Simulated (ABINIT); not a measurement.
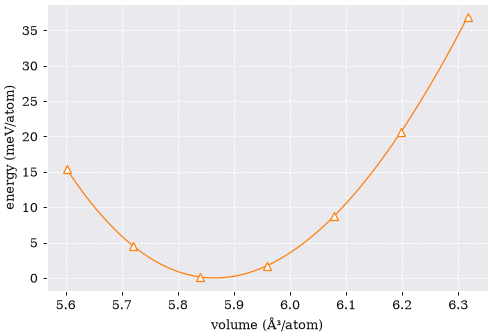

The figure shows the energy against volume.

Calculation (ABINIT 10.8.3): plane-wave DFT, no spin polarisation; energies at scaled volumes of the given cell, shape and fractions fixed, counted from the fit's minimum, third-order Birch-Murnaghan fit. Level: PBE with D4.

> For which of these solids was it computed?
A. BN, F-43m (No. 216)
B. NbC, Fm-3m (No. 225)
C. ZrS, Fm-3m (No. 225)

A, BN: energy from 0.15 meV/atom to 36.93 meV/atom, V0 5.866 Å³/atom, B0 385 GPa. The others give: ZrS, energy from 0.31 meV/atom to 63.35 meV/atom, V0 17.45 Å³/atom, B0 141 GPa; NbC, energy from 0.62 meV/atom to 43.85 meV/atom, V0 11.08 Å³/atom, B0 310 GPa.

For BN, limits of the calculation: pressures at fixed basis lie under the slope of the energies.

For NbC, limits of the calculation: pressures at fixed basis lie under the slope of the energies.

For ZrS, limits of the calculation: pressures at fixed basis lie under the slope of the energies.

Timing: 3 timed runs behind this (PBE+D4 equation of state; inputs of 2 atoms) needed 1.8 to 2.4 min of wall time each, on one thread of various Arm Neoverse and Intel Xeon processors. The hosts were shared, so the times are rough.
